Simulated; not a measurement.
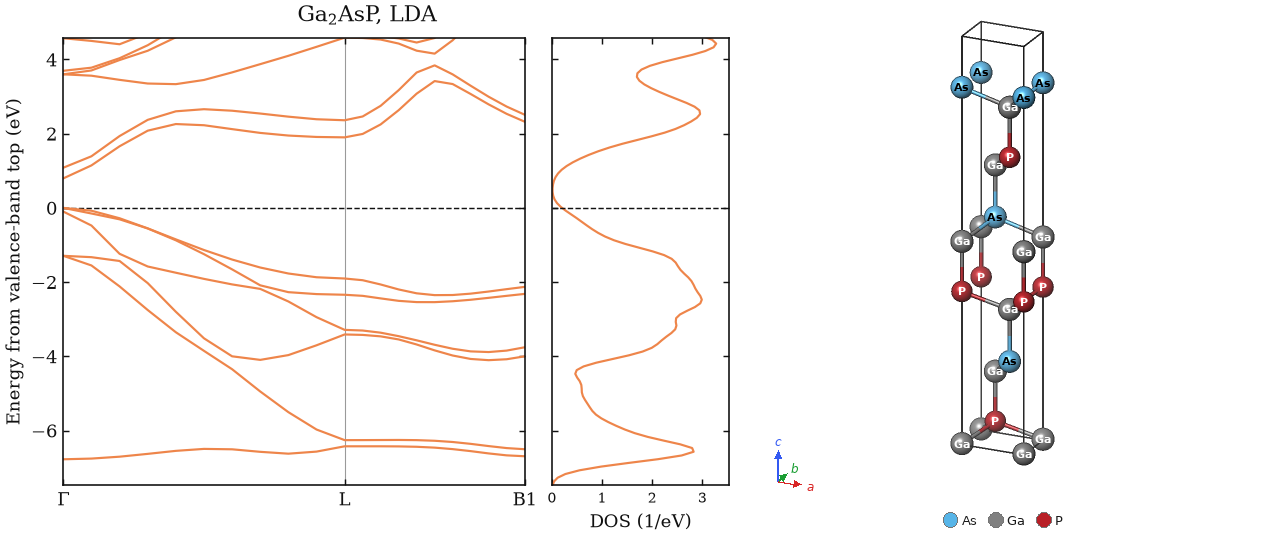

Band structure and density of states of Ga$_{2}$AsP, space group R3m, 4 atoms in the primitive cell (a = 3.930 Å, c = 19.252 Å (hexagonal axes)), beside the structure. Level of theory: LDA, all-electron LAPW, no spin polarisation, no spin-orbit coupling, 8×8×8 k mesh, Fermi-Dirac smearing of 0.05 eV. Energies are counted from the top of the valence band. The DOS curve is built from the levels of the k mesh with Gaussians 0.55 eV wide, which also blur the band edges; ripples of that width can come from the mesh.

The material is gapped. The gap along this path is 0.79 eV and direct: both edges lie at Γ. Two bands meet at the valence-band top at Γ: it is doubly degenerate (spin aside). The next level lies only 0.10 eV lower. The top valence band spans 2.4 eV and the lowest conduction band 2.6 eV. The direct gaps are 0.79 eV at Γ, 3.80 eV at L and 4.45 eV at B1.

Spin-orbit coupling is left out, which matters for As. LDA, GGA and most meta-GGA functionals understate gaps. The cell comes from a database of computed structures, and whether it is the stable form of this composition wasn't checked. In reduced coordinates of the cell that was run, L is (0.5, 0, 0) and B1 is (0.5, 0.188, −0.188).

The LDA band structure behind this (4 atoms in its input) took 58 s of wall time on 2 threads of Intel Xeon Platinum 8259CL (Skylake/Cascade Lake), with a peak memory of 0.72 GiB. The command was `dft run input.yaml --threads 2 --pin off --max-ram 6144MiB --backend cpu --events-out ev --progress --plain --runs-dir out`. The host was shared, so the time is rough. The program was a development build.
